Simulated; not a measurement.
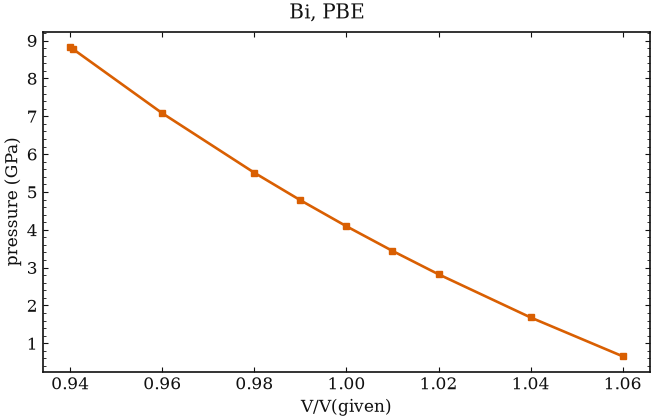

The figure shows the pressure against V/V(given) for Bi, space group C2/m (No. 12).

Starting cell:
```yaml
crystal:
  lattice:
    - [3.33628, -3.05540, 0.00000]
    - [3.33628, 3.05540, 0.00000]
    - [-1.15098, 0.00000, 3.09291]
  atoms:
    - { symbol: Bi, position: [0.25180, 0.25180, 0.14900] }
    - { symbol: Bi, position: [0.74820, 0.74820, 0.85100] }
```

Calculation: periodic Kohn-Sham DFT of a crystal at fixed atoms, scaled to the stated factor times the given cell; pressure positive in compression. Level: PBE, no spin-orbit coupling.

```json
{"setting": "method", "value": "all-electron PAW"}
{"setting": "relativity", "value": "scalar"}
{"setting": "k mesh", "value": "8×8×11"}
{"setting": "occupations", "value": "Fermi–Dirac"}
{"setting": "smearing width", "value": "0.05 eV"}
{"setting": "nucleus", "value": "Gaussian"}
```

V(given) is 31.53 Å³/atom.

From this curve and the settings, what does the calculation give for the largest field gradient Vzz at the same points?

The largest field gradient Vzz goes from −12.334 1e21 V/m² at V/V(given) 0.9400 to −12.431 1e21 V/m² at 1.0600, not monotonically, with a low of −12.453 1e21 V/m² at 1.0100.

| V/V(given) | largest field gradient Vzz (1e21 V/m²) |
| --- | --- |
| 0.9400 | −12.334 |
| 0.9405 | −12.336 |
| 0.9600 | −12.396 |
| 0.9800 | −12.434 |
| 0.9900 | −12.444 |
| 1.0000 | −12.450 |
| 1.0100 | −12.453 |
| 1.0200 | −12.452 |
| 1.0400 | −12.444 |
| 1.0600 | −12.431 |

Caveats: field gradient without spin-orbit coupling on heavy atoms; no gap: field gradients move with the k mesh; no spin-orbit coupling on heavy atoms; the volumes run don't bracket the minimum of the energy, so any equilibrium value is extrapolated; the atomic fractions, and in a volume scan the shape, are frozen while scaling, which makes layered, chain and framework solids too stiff.

Cost: 10 timed runs behind this (inputs of 2 atoms) took 17 to 36 s of wall time each (median 19 s), on one thread of Intel Xeon Platinum 8375C (Ice Lake) or Intel Xeon Platinum 8488C (Sapphire Rapids). Launch command: `dft run input.yaml --threads 1 --pin off --max-ram 3072MiB --backend cpu --events-out ev --progress --plain --runs-dir out`. The hosts were shared, and the program was a development build.
